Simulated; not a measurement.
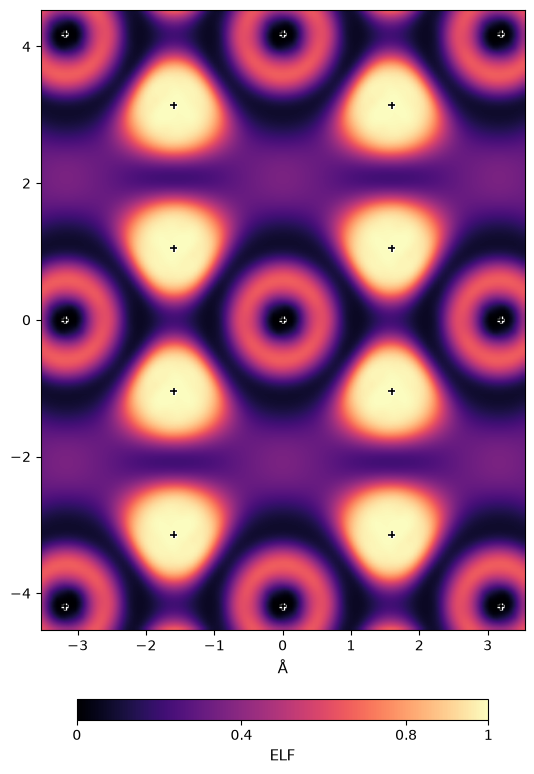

The electron localisation function on a plane through atoms (crosses mark nuclei in the plane).

Method: Kohn-Sham DFT of a periodic cell, r2SCAN, built-in PAW.

Candidates:
A. CuO, a = 3.98 Å, b = 4.31 Å, c = 5.16 Å, α = 90.00°, β = 90.00°, γ = 90.00°. Space group Cccm; a cell that goes back to a database of computed crystals (as listed there, or changed since), not necessarily the ambient phase; computed pressure about −5 GPa in this cell.
B. TiH$_{2}$, a = 3.19 Å, b = 3.19 Å, c = 4.19 Å, α = 90.00°, β = 90.00°, γ = 90.00°. Space group I4/mmm.

Which system is this?

Candidate B: TiH$_{2}$ on the (100) plane of the conventional cell, which holds Ti and H. Ti–H (1.91 Å): the ELF climbs to about 1 towards the hydrogen.

Time and hardware: two timed runs behind this (inputs of 3 to 4 atoms) needed 13 s of wall time each, on 2 threads of AMD EPYC 7R43 (Zen 3) or Arm Neoverse V2. The hosts were shared, so the times are rough. The program was a development build.
